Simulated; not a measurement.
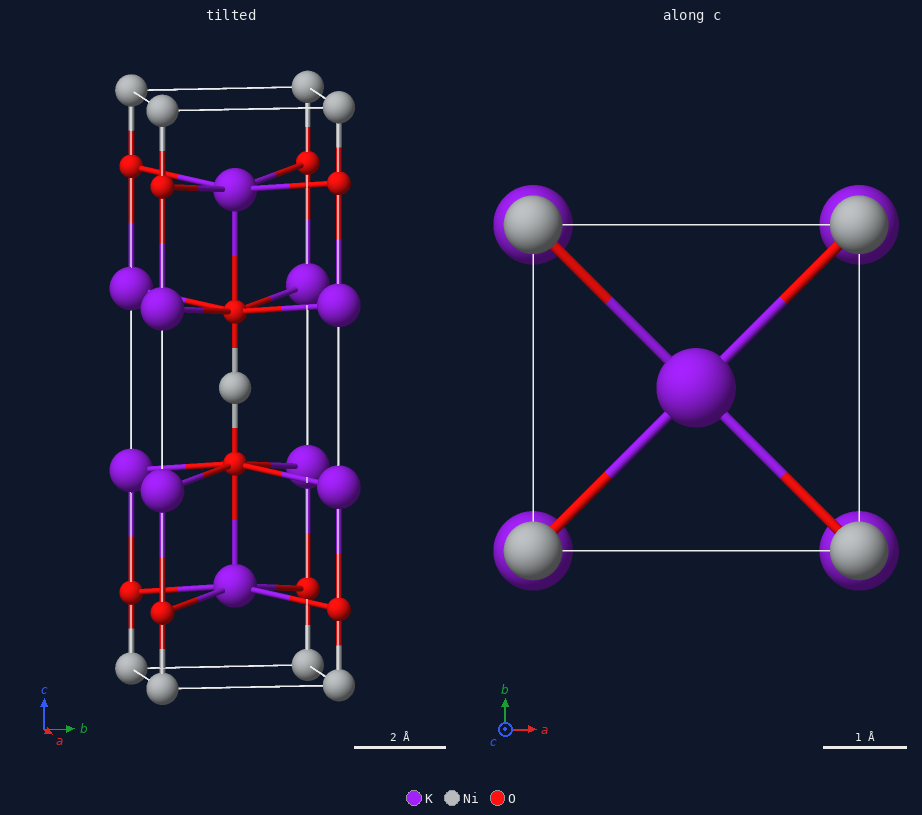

Drawn in the ball-and-stick manner and seen slightly off an axis and along the c axis. The edges of the conventional unit cell are marked. Cell: a = 3.97 Å, b = 3.97 Å, c = 12.91 Å, α = 90.00°, β = 90.00°, γ = 90.00°.

Provenance: a structure as deposited in the Crystallography Open Database, scaled to 101.6 % of the listed volume; not relaxed. It was the input of a calculation with the program.

What can be read from this drawing?

Answer. It has the composition K$_{2}$NiO$_{2}$. Space group I4/mmm (No. 139), lattice body-centred tetragonal. It has 10 atoms to the cell (4 K, 2 Ni, 4 O). K is coordinated by five O in a distorted square pyramidal arrangement at about 2.7 to 2.8 Å. The neighbours of Ni are two O in a linear arrangement at about 1.7 Å. Around each O lie five K and one Ni in a distorted octahedral arrangement (about 2.7 to 2.8 Å to K, 1.7 Å to Ni). With all bonds counted the structure is a three-dimensional framework. Leaving out the bonds to K, what remains is separate NiO2 groups.

Setup: unnamed code, DFT, PAW plane waves, PBE+U; wavefunction cutoff 420 eV, k-points about 0.37 Å⁻¹ apart, Fermi-Dirac smearing of 0.055 eV, U_eff = 5.39 eV on Ni d, collinear spins.

Which atoms carry magnetic moments in this run, and how do they order?

Answer. The state reached is antiferromagnetic. Sizes: Ni 1.3 μB; net moment 0.0 μB in the run's cell of 10 atoms.

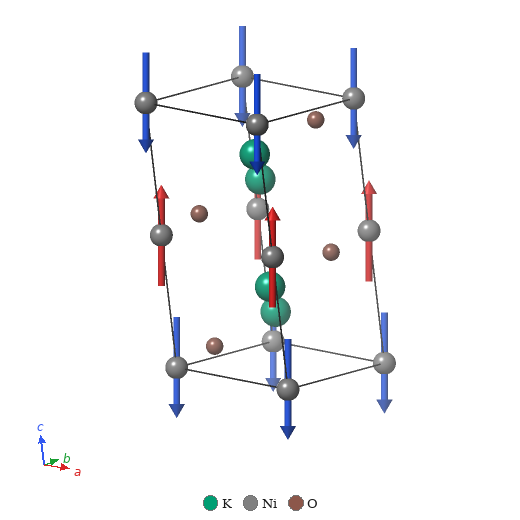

Site moments above 0.25 μB as arrows, small induced ones on non-metal atoms left out (red along the largest or up, blue against, purple across). The run's cell of 10 atoms is drawn in a reduced setting, so axes and origin can differ from the first picture.

How large a gap does the method give, if there is one?

Answer. A semiconductor at this level, with a gap of 2.57 eV on the k-mesh.

How charged are the atoms, by the Bader scheme?

Answer. K +0.82 e; Ni +0.71 e; O -1.17 e.

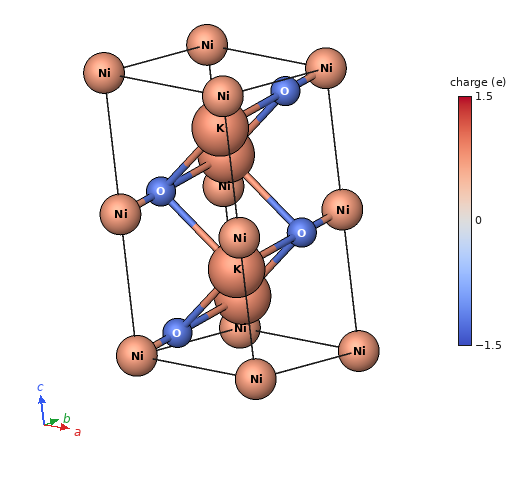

The atoms coloured by those charges. The run's cell of 10 atoms is drawn in a reduced setting, so axes and origin can differ from the first picture.

Is the structure in equilibrium?

Answer. No. The largest force is 0.85 eV/Å, on O. The pressure is 1.7 GPa, so the cell would expand. The stress isn't hydrostatic: its largest component is 4.7 GPa in size.

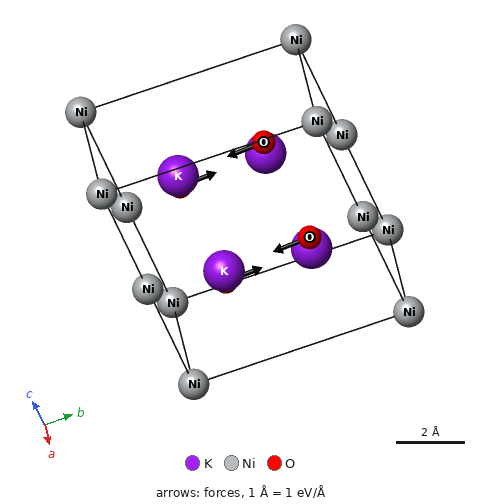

The forces as arrows. The run's cell of 10 atoms is drawn in a reduced setting, so axes and origin can differ from the first picture.

Run time: the run behind this (10 atoms in its input) took 3.3 min of wall time on 2 threads (processor not recorded). The program was a development build.
